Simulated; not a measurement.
# SnSb: what the electrons do

Space group Fm-3m.

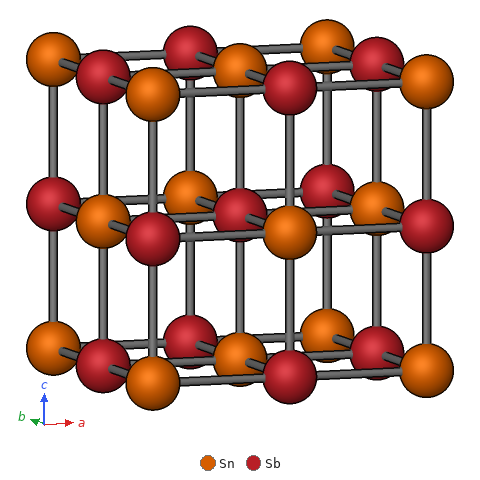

The conventional cell.

Input

```
crystal:
  lattice:
    - [0.0, 3.065, 3.065]
    - [3.065, 0.0, 3.065]
    - [3.065, 3.065, 0.0]
  atoms:
    - { symbol: Sn, position: [0.0, 0.0, 0.0] }
    - { symbol: Sb, position: [0.5, 0.5, 0.5] }
basis:
  ecutwfc: 420
  fft_grid_basis: typed
kpoints:
  mp_grid: { grid: [10, 10, 10] }
hamiltonian:
  xc: pbe
scf:
  occupations: { method: gaussian, width: 0.05 }
output:
  forces: true
  stress: true
  eigenvalues: true
  bader: true
  write_density: true
  volumetric_format: npy
  elf: true
```

Launched as:

```sh
dft run input.yaml --threads 2 --pin off --max-ram 5120MiB --backend cpu --events-out ev --progress --plain --runs-dir out
```

The picture shows the conventional cell (a = 6.13 Å, b = 6.13 Å, c = 6.13 Å, α = 90.00°, β = 90.00°, γ = 90.00°).

All numbers below come from DFT PBE, scalar-relativistic, plane waves, PAW.

Core electrons are frozen (PAW), so the maps are meaningful between the atoms, not at the nuclei.

### 1. Bonding charge

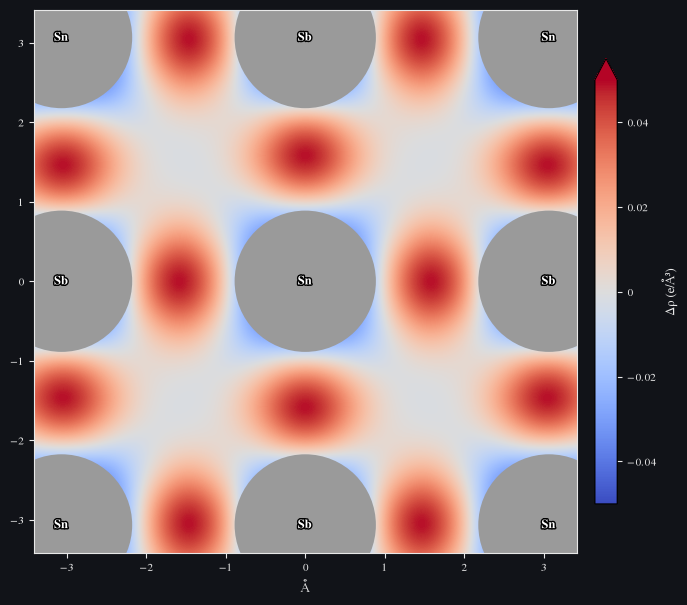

Bonding charge density, ρ(crystal) − Σ ρ(neutral atoms): a map on the (010) plane of the conventional cell, with grey discs over the atomic cores. Cores are masked to 0.9 Å (Sn) and 0.9 Å (Sb).

What does the deformation density say about the bonding?

Answer. Sb–Sn (3.06 Å): Δρ is +0.05 e/Å³ at the midpoint.
Over the whole cell, outside the masked cores, the largest gain, 0.05 e/Å³, lies 1.5 Å from a tin nucleus and 1.5 Å from an antimony one, and the largest loss lies at the edge of the masked core of Sn.
In all about 0.14 e an atom is rearranged against the free atoms.
Bader charges: Sn +0.31 and Sb −0.31 e.

### 2. States by energy

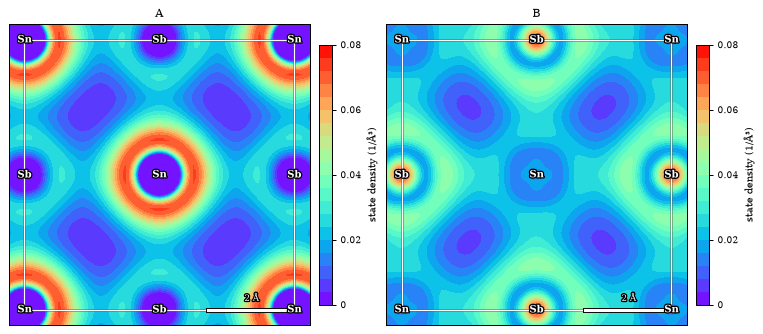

SnSb: densities of the states in two energy windows, on the (010) plane of the conventional cell.

The windows, about the Fermi level, are −8.0 to −5.3 eV and −1.2 to 0.0 eV. Which panel shows which?

Answer. Panel A: −8.0 to −5.3 eV, the lower third of the occupied valence band, mainly Sn 5s (55 %), Sb 5p (25 %) and Sb 5s (15 %).
Panel B: −1.2 to 0.0 eV, the filled states just under the Fermi level, mainly Sb 5p (55 %) and Sn 5p (30 %).
The characters are Löwdin shares on a minimal set of atomic orbitals.

### 3. Change of volume

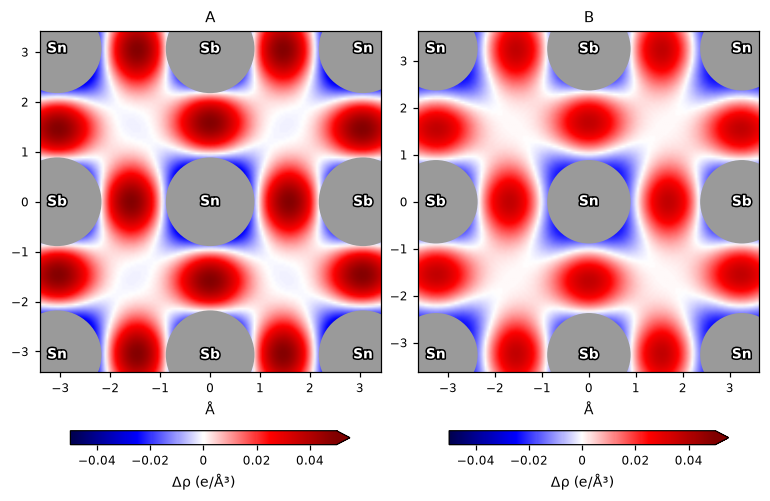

SnSb: deformation density on the (010) plane of the conventional cell at two volumes, with the same fractional coordinates and one colour scale. Grey discs cover the cores.

Which panel is the larger cell, by how much, and what changes?

Answer. B is the larger cell: B has 120 % of the volume of A.
- From A to B, Sb–Sn goes from 3.06 to 3.26 Å, and Δρ at its midpoint from +0.05 to +0.04 e/Å³.
- The pressure is 1.7 GPa in A and −5.4 GPa in B.
- Bader charges stay at Sn +0.31 and Sb −0.31 e.
- The rearranged charge is 0.14 e an atom in A and 0.13 e in B.

### 4. Putting it together

The two pressures give a mean stiffness −ΔP/Δln V of about 39 GPa over this range, with the atoms held at their fractional positions.

Run times: 3 timed runs behind this (inputs of 2 atoms) took 2.1 to 9.1 s of wall time each, on 2 threads of Intel Xeon Platinum 8259CL (Skylake/Cascade Lake). The hosts were shared, and the program was a development build.
